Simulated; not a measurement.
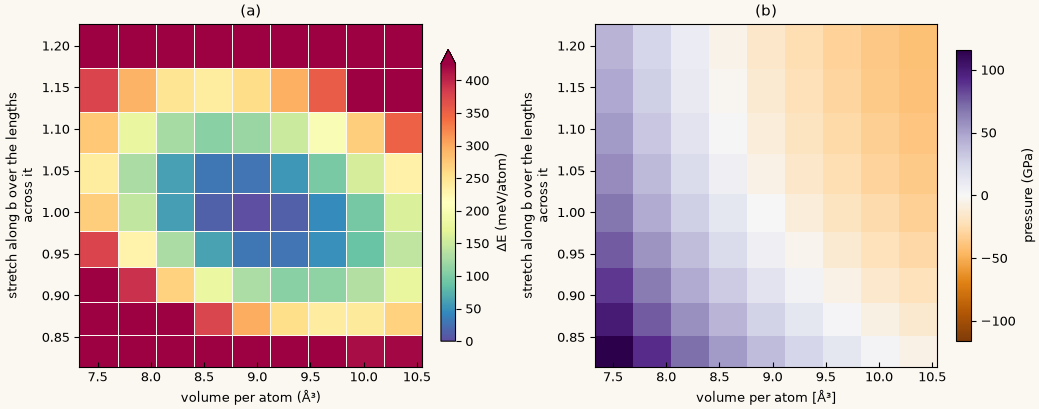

C (Fmmm, No. 69; 2 atoms in the cell). The energy is mapped over volume and the cell's shape. The first coordinate is: volume per atom; the second: stretch along b over the lengths across it, relative to the relaxed cell. Nothing is relaxed (fractional coordinates fixed). The scan uses a 9 × 9 grid. Points are written as (first, second). All energies are given in meV/atom relative to the lowest grid point. 66 points of the grid have a gap on the k-mesh. These are results of an electronic-structure code, DFT PBE+D3(BJ), scalar-relativistic, plane waves, PAW, not measurements. Settings: cutoff 520 eV, k-mesh 18×18×18, gaussian smearing 0.03 eV, no spin polarisation.

Panel (a) is the energy and panel (b) the computed pressure on the same grid.

Drawn: one coloured cell a grid point, one colour for all values above the top of the scale.

Q: How does the pressure vary over the map, and what is it at the lowest grid point?

A: It runs from −41 GPa at (10.370 Å³, 1.200) to 116 GPa at (7.509 Å³, 0.834). At the lowest grid point, (8.939 Å³, 1.000), it is 0 GPa. The pressure is minus the slope of the energy with volume, so it vanishes at the true minimum, which need not be a grid point.

| second ↓, first → | 7.509 | 7.867 | 8.224 | 8.582 | 8.939 | 9.297 | 9.655 | 10.012 | 10.370 |
| --- | --- | --- | --- | --- | --- | --- | --- | --- | --- |
| 1.200 | 43 | 25 | 9 | −5 | −16 | −24 | −31 | −37 | −41 |
| 1.146 | 47 | 28 | 12 | −2 | −13 | −22 | −30 | −35 | −40 |
| 1.095 | 53 | 33 | 16 | 2 | −10 | −19 | −27 | −33 | −38 |
| 1.046 | 60 | 39 | 21 | 6 | −6 | −16 | −24 | −30 | −36 |
| 1.000 | 67 | 47 | 29 | 13 | 0 | −11 | −19 | −26 | −32 |
| 0.956 | 76 | 56 | 37 | 21 | 7 | −4 | −13 | −21 | −27 |
| 0.913 | 87 | 66 | 47 | 30 | 16 | 4 | −6 | −15 | −22 |
| 0.872 | 100 | 77 | 58 | 41 | 26 | 13 | 2 | −7 | −14 |
| 0.834 | 116 | 91 | 70 | 53 | 38 | 25 | 13 | 3 | −6 |

PAW datasets: the set soft_1.

Cost: the run behind this (2 atoms in its input) took 5.9 min of wall time on one thread of AMD EPYC 9R45 (Zen 5). Command: `dft run input.yaml --threads 1 --pin off --max-ram 2048MiB --backend cpu --events-out ev --progress --plain --runs-dir out`. The host was shared with other jobs. The program was a development build.
